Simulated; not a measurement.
System: LiNbO₃, space group R-3 (No. 148).

The given structure:
```
CELL_PARAMETERS angstrom
2.60451 1.50371 4.73865
-2.60451 1.50371 4.73865
0.00000 -3.00742 4.73865
ATOMIC_POSITIONS crystal
Li 0.35668 0.35668 0.35668
Li 0.64332 0.64332 0.64332
Nb 0.14378 0.14378 0.14378
Nb 0.85622 0.85622 0.85622
O 0.56169 0.95604 0.21559
O 0.21559 0.56169 0.95604
O 0.95604 0.21559 0.56169
O 0.43831 0.04396 0.78441
O 0.78441 0.43831 0.04396
O 0.04396 0.78441 0.43831
```

Calculation: biaxial strain in the xy plane and strain along z of a crystal, fractional coordinates fixed, by plane-wave density functional theory with PAW datasets, free energies less that of the undisturbed cell. Level: r2SCAN, no spin polarisation.

- wave cutoff: 500 eV
- k mesh: 6×6×6
- occupations: Gaussian
- smearing width: 0.05 eV
- k shift: (0, 0, 0) (mesh steps)
- start: relaxed

What does the calculation give for the map of the energy change over strain zz and strain xx = yy? The grid: strain zz −0.05, −0.025, 0, 0.025, 0.05 ; strain xx = yy −0.05, −0.025, 0, 0.025, 0.05.

At the origin the energy is lower than all eight neighbouring grid points, so a minimum lies at or close to the given structure. The energy change is least, 0 meV/atom, at strain zz of 0 and strain xx = yy of 0, and largest, 186 meV/atom, at strain zz of −0.05 and strain xx = yy of −0.05. Near the origin the softest direction lies along strain zz, turned by about 13° so that strain xx = yy takes the opposite sign; the curvature across the valley is 6.0 times that along it.

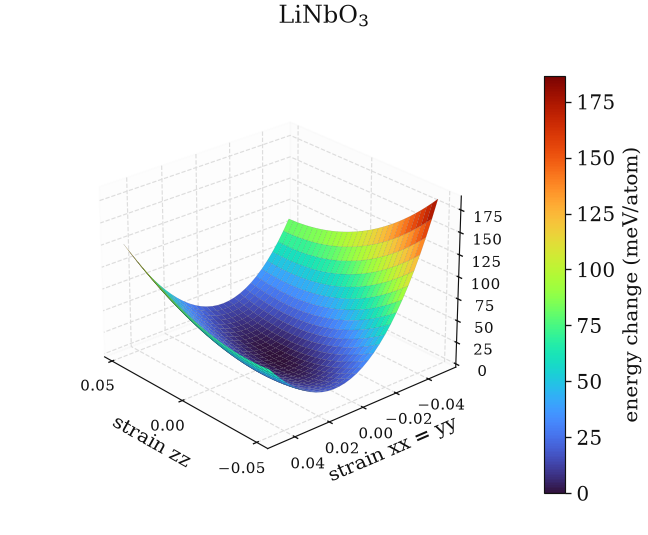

Run times: 25 of the runs behind this (r2SCAN single point; inputs of 10 atoms) took 7.2 to 9.7 s of wall time each (median 7.7 s), on 2 threads of AMD EPYC 7R43 (Zen 3). Launch command: `dft run input.yaml --threads 2 --pin off --max-ram 5120MiB --backend cpu --events-out ev --progress --plain --runs-dir out`. The hosts were shared with other jobs. The program was a development build.
